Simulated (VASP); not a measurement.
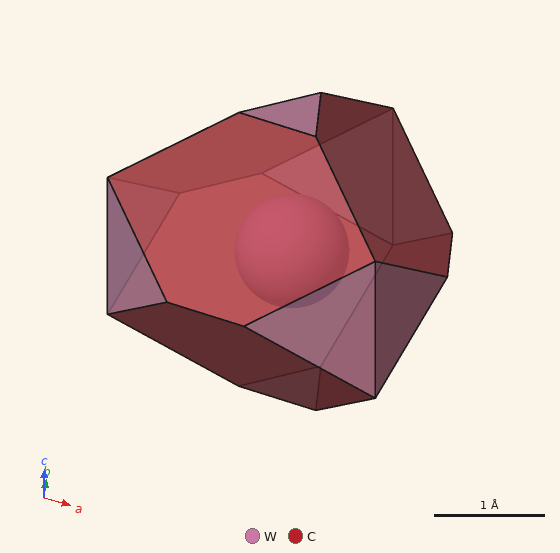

Voronoi cell (the region closer to this atom than to any other), computed from the atomic positions without radii. Central atom: W (1a) in WC; faces take the colour of the neighbour behind them. Source: coordinates from a relaxation with VASP, VASP Kohn-Sham DFT of a periodic cell, BLYP with D3(BJ), VASP PAW PBE potentials, recommended.

WC, space group P-6m2 (No. 187), a = 2.917 Å, b = 2.917 Å, c = 2.844 Å, α = 90.00°, β = 90.00°, γ = 120.00°

| site | Wyckoff | x | y | z |
| --- | --- | --- | --- | --- |
| W | 1a | 0.0000 | 0.0000 | 0.0000 |
| C | 1f | 0.6667 | 0.3333 | 0.5000 |

Question: Which neighbours share a face with the central atom?

Answer: 6 C (82 % of the solid angle) and 8 W (18 % of the solid angle).

Question: Give the Voronoi index ⟨n3,n4,n5,n6,…⟩ (numbers of faces with 3, 4, 5, 6 … edges).

Answer: 14 faces, index ⟨8,0,0,6⟩.

Question: What is the volume of this Voronoi cell?

Answer: 10.5 Å³, equal to the mean volume per atom.

Time and hardware: the BLYP+D3(BJ) cell relaxation behind this (2 atoms in its input) took 72 s of wall time on one MPI rank of AMD EPYC 9R45 (Zen 5). The command was `mpirun -np 1 vasp_std > vasp.out`. The host was shared with other jobs.
